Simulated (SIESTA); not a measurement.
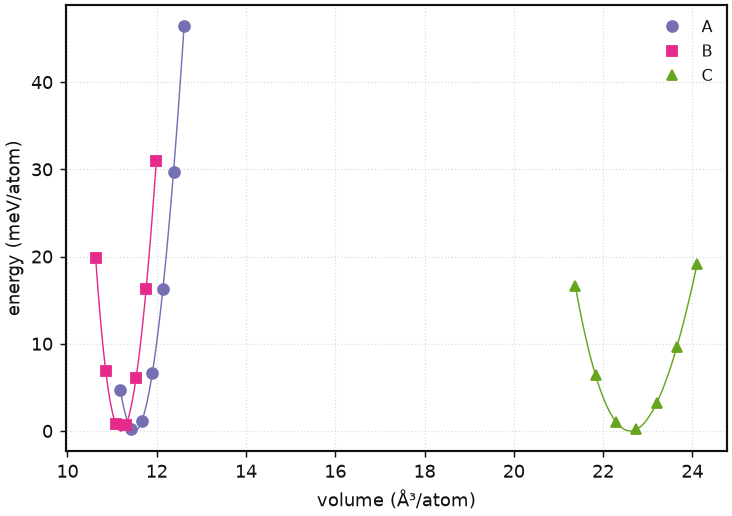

The picture above shows the energy against volume, with one curve for each compound, for GaAs, GaN and ZnO (all in space group P6_3mc (No. 186)). The labels are replaced by letters.

How it was computed, with SIESTA 5.4.2: DFT in numerical atomic orbitals with pseudopotentials, no spin polarisation; energies at scaled volumes of the given cell, shape and fractions fixed, counted from the fit's minimum, third-order Birch-Murnaghan fit. Level: LDA.

occupations Fermi–Dirac; smearing width 0.05 eV.

Which letter stands for which compound?

A: ZnO; B: GaN; C: GaAs.

Caveats: mulliken charges of long orbitals (GaN); short basis over semicore shells (ZnO); valence orbitals made in semicore potential (ZnO); shape and atomic fractions are frozen while scaling, which makes layered, chain and framework solids too stiff.

Run times: 9 of the runs behind this (SIESTA; inputs of 4 atoms) took 3.2 to 32 min of wall time each (median 4.9 min), on one thread of various AMD EPYC, Arm Neoverse and Intel Xeon processors. The hosts were shared, so the times are rough.
